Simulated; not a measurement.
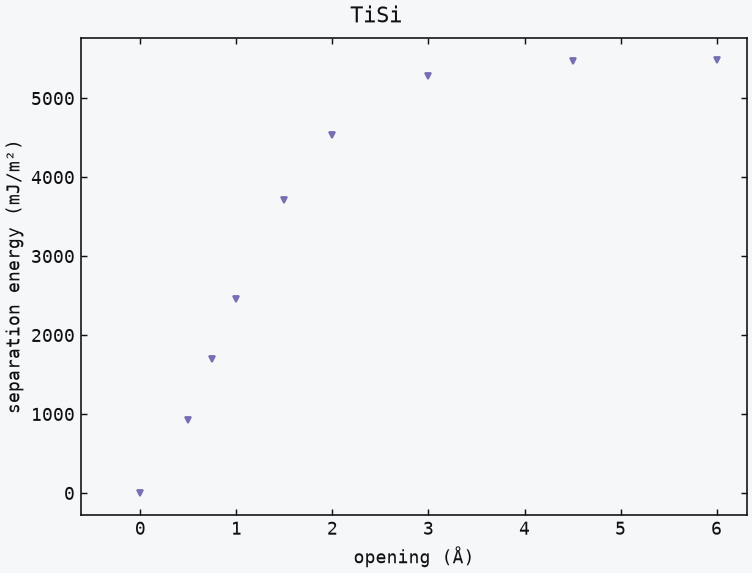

The picture above shows the separation energy against opening for TiSi, space group Cmmm (No. 65).

Starting cell:
```yaml
crystal:
  lattice:
    - [0.00000, 0.00000, -4.14290]
    - [-3.60079, 0.00000, 0.00000]
    - [0.00000, 15.15713, 0.00000]
  atoms:
    - { symbol: Ti, position: [0.94925, 0.00000, 0.18750] }
    - { symbol: Ti, position: [0.94925, 0.00000, 0.68750] }
    - { symbol: Ti, position: [0.44925, 0.50000, 0.18750] }
    - { symbol: Ti, position: [0.44925, 0.50000, 0.68750] }
    - { symbol: Ti, position: [0.44925, 0.50000, 0.93750] }
    - { symbol: Ti, position: [0.44925, 0.50000, 0.43750] }
    - { symbol: Ti, position: [0.94925, 0.00000, 0.93750] }
    - { symbol: Ti, position: [0.94925, 0.00000, 0.43750] }
    - { symbol: Si, position: [0.44925, 0.00000, 0.31250] }
    - { symbol: Si, position: [0.44925, 0.00000, 0.81250] }
    - { symbol: Si, position: [0.44925, 0.00000, 0.06250] }
    - { symbol: Si, position: [0.44925, 0.00000, 0.56250] }
    - { symbol: Si, position: [0.94925, 0.50000, 0.06250] }
    - { symbol: Si, position: [0.94925, 0.50000, 0.56250] }
    - { symbol: Si, position: [0.94925, 0.50000, 0.31250] }
    - { symbol: Si, position: [0.94925, 0.50000, 0.81250] }
```

Calculation: rigid opening of a crystal across a plane by lengthening cell vector c along the normal, one cut a cell, unrelaxed, by plane-wave density functional theory with PAW datasets, free energies less that of the undisturbed cell; scalar-relativistic. Level: PBEsol, no spin polarisation.

wave cutoff 420 eV; k mesh 9×11×3; occupations Gaussian; smearing width 0.15 eV; k shift (0, 0, 0) (mesh steps); start relaxed; height of the cut 0 (fraction of cell vector c).

The points at opening −0.30 Å, −0.15 Å and 0.25 Å are left out of the plot. What values does the calculation give there?

```tsv
opening (Å)	separation energy (mJ/m²)
-0.30	644.8
-0.15	143.6
0.25	284.6
```

Run times: 12 of the runs behind this (PBEsol single point; inputs of 16 atoms) took 16 to 60 s of wall time each (median 25 s), on 2 threads of Intel Xeon 6975P-C (Granite Rapids). Launch command: `dft run input.yaml --threads 2 --pin off --max-ram 5120MiB --backend cpu --events-out ev --progress --plain --runs-dir out`. The hosts were shared, and the program was a development build.
